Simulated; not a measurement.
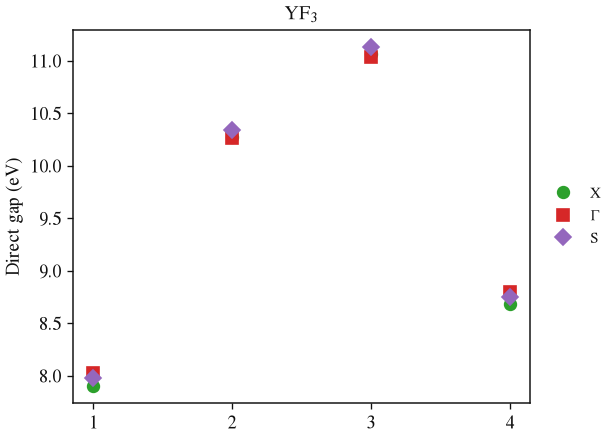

Direct gap at each named k point, by several methods on one cell of YF₃, space group Pnma (No. 62), 16 atoms in the cell, relaxed with r2SCAN; a = 6.38 Å, b = 6.86 Å, c = 4.38 Å, α = 90.00°, β = 90.00°, γ = 90.00°. All runs are without spin-orbit coupling and carry no moments. In reduced coordinates of the cell that was run, X is (0, 0, 0.5) and S is (0.5, 0, 0.5). The cell is at 4 GPa in PBE.

Question: Which column is which method? They are r2SCAN, PBE0, PBE and HSE06.

Answer: 1 is PBE; 2 is HSE06; 3 is PBE0; 4 is r2SCAN.

| method | program | X (eV) | Γ (eV) | S (eV) |
| --- | --- | --- | --- | --- |
| PBE | unnamed code | 7.90 | 8.02 | 7.98 |
| r2SCAN | unnamed code | 8.68 | 8.80 | 8.75 |
| HSE06 | unnamed code | 10.27 | 10.26 | 10.34 |
| PBE0 | unnamed code | 11.06 | 11.03 | 11.13 |

Question: Does PBE0 open these direct gaps by one amount over PBE?

Answer: The shifts are +3.16 eV at X, +3.01 eV at Γ and +3.15 eV at S, and at points that aren't plotted +3.12 eV (Z), +3.17 eV (U), +3.12 eV (Y), +3.15 eV (T) and +3.18 eV (R): over the named points that both runs hold, a spread of 0.17 eV on a mean of 3.13 eV, so one shift describes them well.

Settings. PBE: built-in PAW set, 4×4×6 k mesh, 420 eV cutoff, Fermi-Dirac smearing of 0.02 eV. r2SCAN: built-in PAW set, 4×4×6 k mesh, 500 eV cutoff, fixed occupations. HSE06: built-in PAW set, 2×2×4 k mesh, 420 eV cutoff, fixed occupations. PBE0: built-in PAW set, 2×2×4 k mesh, 420 eV cutoff, fixed occupations.

The cell comes from a database of computed structures, and whether it is the stable form of this composition wasn't checked. r2SCAN, HSE06 and PBE0: the PAW data sets were made with another functional. LDA, GGA and most meta-GGA functionals understate gaps. HSE06 and PBE0: the k mesh is coarse, so the values aren't converged, least of all with exact exchange. In reduced coordinates of the cell that was run, Z is (0, 0.5, 0), U is (0, 0.5, 0.5), Y is (0.5, 0, 0), T is (0.5, 0.5, 0) and R is (0.5, 0.5, 0.5).

Wall-clock times with 16 atoms in the input: r2SCAN single point, 27 s; PBE band structure, 28 s; PBE0 single point, 1.7 min; HSE06 single point, 1.7 min. They ran on one NVIDIA H100 GPU, with 2 threads of AMD EPYC 7R13 (Zen 3). Each time covers all that its run computed. The hosts were shared, and the program was a development build.
